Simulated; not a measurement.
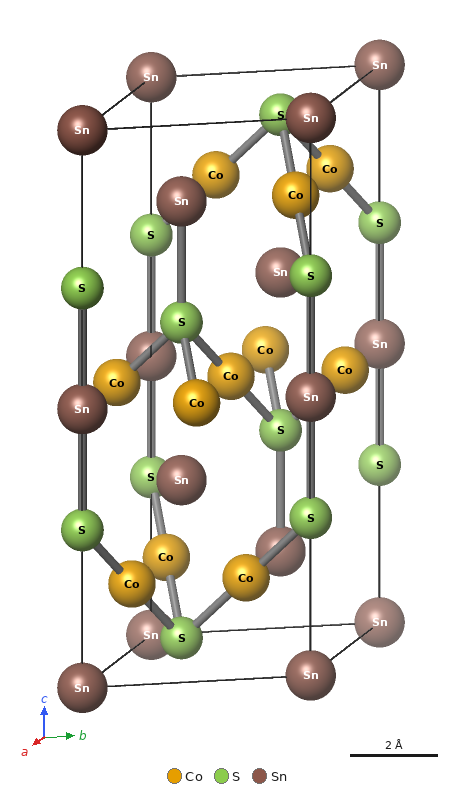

Drawn in the ball-and-stick manner and seen slightly off an axis. One conventional unit cell is outlined, and atoms on its boundary appear in each equivalent place. Cell: a = 5.41 Å, b = 5.41 Å, c = 13.25 Å, α = 90.00°, β = 90.00°, γ = 120.00°.

About the cell: it is a structure as deposited in the Crystallography Open Database, scaled to 102.8 % of the listed volume, and it is unrelaxed. It was run through an electronic-structure code as a DFT input.

> In words:

It has the composition Co₃Sn₂S₂. It takes space group R-3m (No. 166) on a rhombohedral (trigonal R) lattice. With Z = 3, the cell contains 9 Co, 6 Sn, 6 S.

All computed values are from DFT, PAW plane waves, PBE, spin-orbit. Settings: a kinetic-energy cutoff of 420 eV, k-points about 0.36 Å⁻¹ apart, Fermi-Dirac smearing of 0.1 eV, spinor wavefunctions.

> Which atoms carry magnetic moments in this run, and how do they order?

The state reached is ferromagnetic. Sizes: Co 0.3 μB; net moment 0.7 μB in the run's cell of 7 atoms.

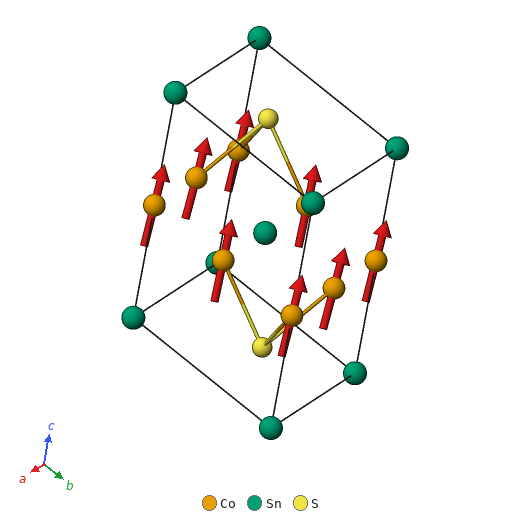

Site moments above 0.25 μB as arrows, small induced ones on non-metal atoms left out (red along the largest or up, blue against, purple across). The run's cell of 7 atoms is drawn, so axes and origin can differ from the first picture.

> Metal or not?

No gap: in this calculation bands cross the Fermi level.

> List the Bader charges.

Co +0.07 e; Sn +0.62 e; S -0.73 e.

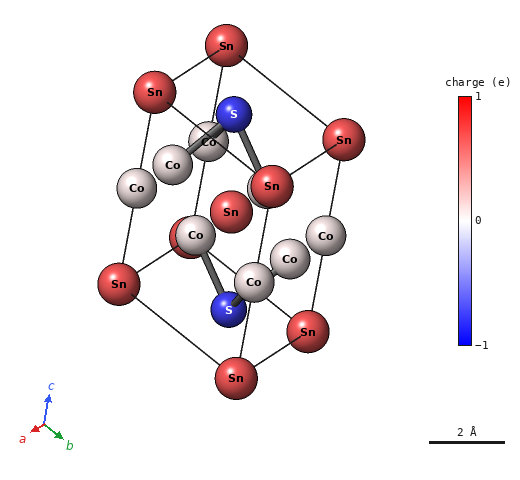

The atoms coloured by those charges. The run's cell of 7 atoms is drawn, so axes and origin can differ from the first picture.

> Do the forces and the stress vanish for this geometry?

No. The largest force is 0.75 eV/Å, on S. The pressure is -2.5 GPa, so the cell would contract.

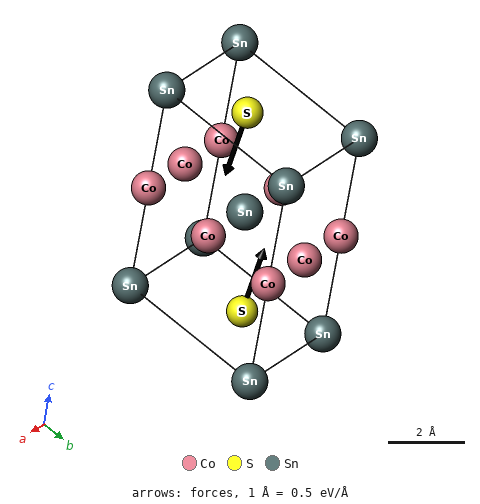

The forces as arrows. The run's cell of 7 atoms is drawn, so axes and origin can differ from the first picture.

The run behind this (7 atoms in its input) needed 1.7 min (wall time) on 4 threads (processor not recorded). The program was a development build.
